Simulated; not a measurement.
Run report: Fe$_{8}$N, single-point calculation (part 1 of 2)

- system: Fe$_{8}$N (9 atoms in the cell)
- method: DFT PBE, scalar-relativistic, plane waves, PAW, spin-polarised

The structure derives from a Materials Project entry. Figures and captions count atoms from 1; the log counts them from 0 in places.

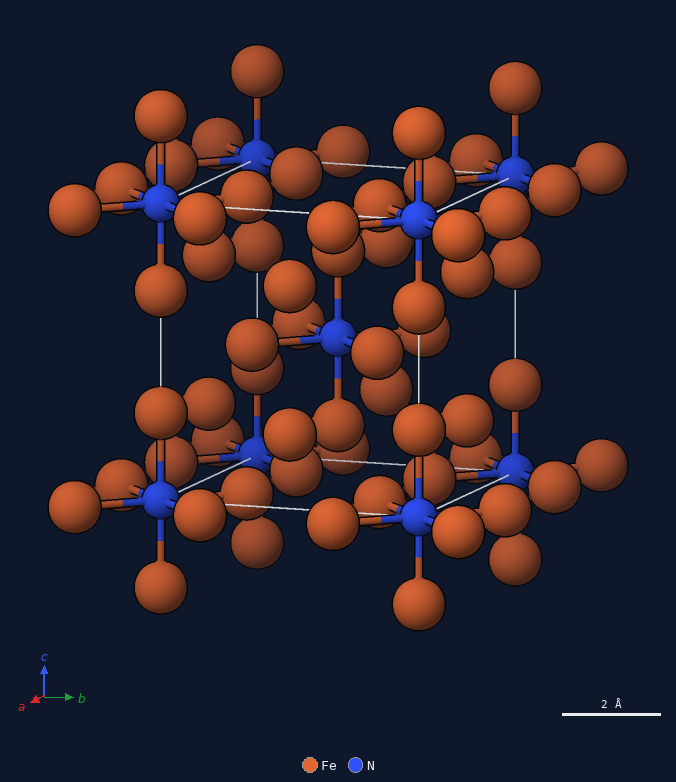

The structure (ball-and-stick view of the cell 2 times as large as that of the calculation, set on its symmetry axes, seen slightly off an axis).

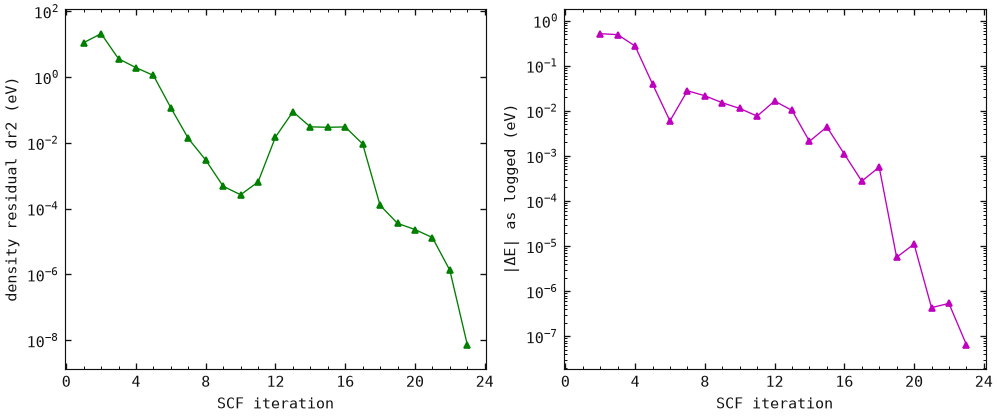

Convergence of the self-consistent field: density residual dr2 and size of the energy change against the SCF iteration. The residual falls unevenly and jumps up by a factor of two or more 3 times on the way down.

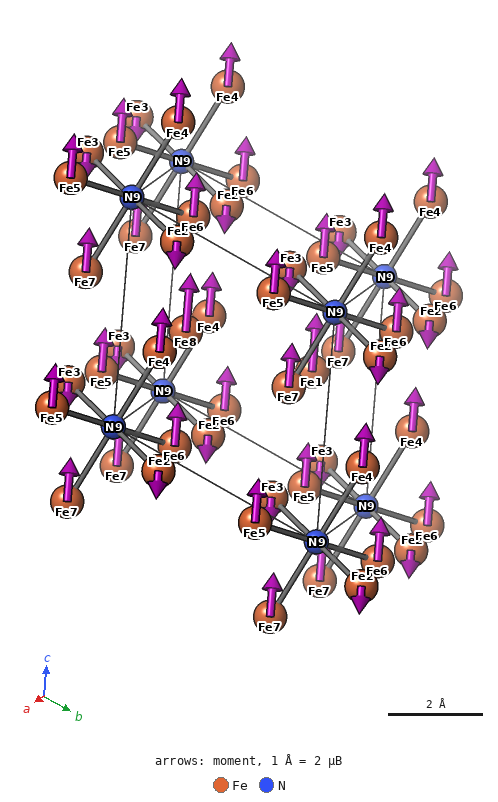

Magnetic moments of the sites as pink arrows (ball-and-stick view of the cell of the calculation, seen slightly off an axis; atoms are numbered from 1 in the order of the input); small moments hardly show. The run is collinear, so the axis drawn is arbitrary. Site moments: Fe1, Fe8 (2.62 μB); Fe4, Fe5, Fe6, Fe7 (1.99 μB); Fe2, Fe3 (−1.28 μB). They are counted near the atoms and needn't add up to the moment of the cell.

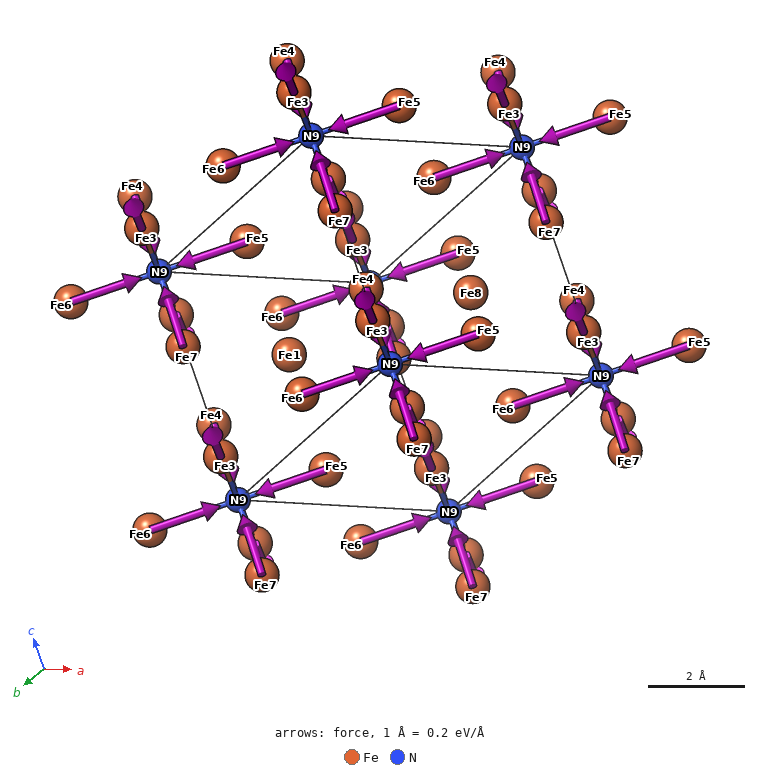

Forces on the atoms as pink arrows (ball-and-stick view of the cell of the calculation, seen at an oblique angle; atoms are numbered from 1 in the order of the input). The largest act on Fe4, Fe5, Fe6, Fe7 (0.32 eV/Å); Fe2, Fe3 (0.25 eV/Å). The geometry is not a stationary point of this energy.

The input that produced these results follows, with the program's output.

### The input
```yaml
crystal:
  lattice:
    - [-2.8387290509, 2.8387290509, 3.104945393]
    - [2.8387290509, -2.8387290509, 3.104945393]
    - [2.8387290509, 2.8387290509, -3.104945393]
  atoms:
    - { symbol: Fe, position: [0.25, 0.75, 0.5], spin: 2.5 }
    - { symbol: Fe, position: [0.2939529876, 0.2939529876, 0.0], spin: -2.5 }
    - { symbol: Fe, position: [0.7060470124, 0.7060470124, 0.0], spin: -2.5 }
    - { symbol: Fe, position: [0.242652439, 0.242652439, 0.485304878], spin: 2.5 }
    - { symbol: Fe, position: [0.242652439, 0.757347561, 0.0], spin: 2.5 }
    - { symbol: Fe, position: [0.757347561, 0.242652439, 0.0], spin: 2.5 }
    - { symbol: Fe, position: [0.757347561, 0.757347561, 0.514695122], spin: 2.5 }
    - { symbol: Fe, position: [0.75, 0.25, 0.5], spin: 2.5 }
    - { symbol: "N", position: [0.0, 0.0, 0.0] }
basis:
  ecutwfc: 420
  ecutrho_ratio: 4
kpoints:
  mp_grid: { grid: [8, 8, 8] }
hamiltonian:
  xc: pbe
scf:
  occupations: { method: gaussian, width: 0.05 }
  lower_state_search: "off"
output:
  forces: true
  stress: true
  eigenvalues: true
  populations: true
magnetization:
  spin_polarized: true
```

Run as:
```bash
dft run input.yaml --threads 2 --pin off --max-ram 5120MiB --backend cpu --events-out ev --progress --plain --runs-dir out
```

### The program's output
```
Engine: dft, x86_64-unknown-linux-gnu
Pseudopotentials: kind: paw
Pseudopotential: Fe, paw, valence charge 16, recommended cutoff 420 eV (normal), Fe.paw
Pseudopotential: N, paw, valence charge 5, recommended cutoff 420 eV (normal), N.paw
Functional definition: PBE
  parameter kappa = 0.804
  parameter beta = 0.06672455060314922
  exchange = pbe_x(kappa = kappa, mu = beta*pi^2/3)
  correlation = pbe_c(beta = beta)
Crystal: 9 atoms, lattice volume = 100.083 Å³
Basis set: ecut = 420 eV, 1987 PW (Γ), exchange–correlation on 72×72×72 points (8 copies of the dense FFT grid, shifted against one another)
Bands: 92, of which v1, the nominal top of the filled ones, is band 67 counted from 1 (66 counted from 0)
Symmetry: 16 space group operations
Space group: I4/mmm (ITA 139), of the structure as read, at distance tolerance 4.6e-5 Å
Magnetic group: BNS 139.531 (UNI 1191), of the structure as read, at distance tolerance 4.6e-5 Å
k-points: 59 of 512
Non-local potential: Fe, projectors of the file, l = 0: 3, l = 1: 2, l = 2: 3, l = 3: 1
Non-local potential: N, projectors of the file, l = 0: 2, l = 1: 2, l = 2: 1
PAW form: soft (Blöchl's): semilocal exchange-correlation on the pseudo side does not see the compensation charge
PAW one-centre angular grid: Fe, 590 points (default); XC on 64 Gauss nodes
PAW one-centre angular grid: N, 110 points (default); XC on 64 Gauss nodes
Initial density: superposition of atomic densities (chi_scale 0.1, normalization cell, long waves kept (reshape's long-wave potential 0.04 eV rms))
Starting moments: Σ|m| = 20 μB on 8 of 9 sites
Initial wavefunctions: pseudopotential atomic-orbital guess
Functional: x = pbe(κ = 0.804, μ = 0.2195149727645171), c = pbe(β = 0.06672455060314922)
```

Timing: the PBE single point behind this (9 atoms in its input) took 2.5 min of wall time on 2 threads of Intel Xeon at 2.5 GHz (Skylake/Cascade Lake), with a peak memory of 0.97 GiB. The host was shared, and the program was a development build.
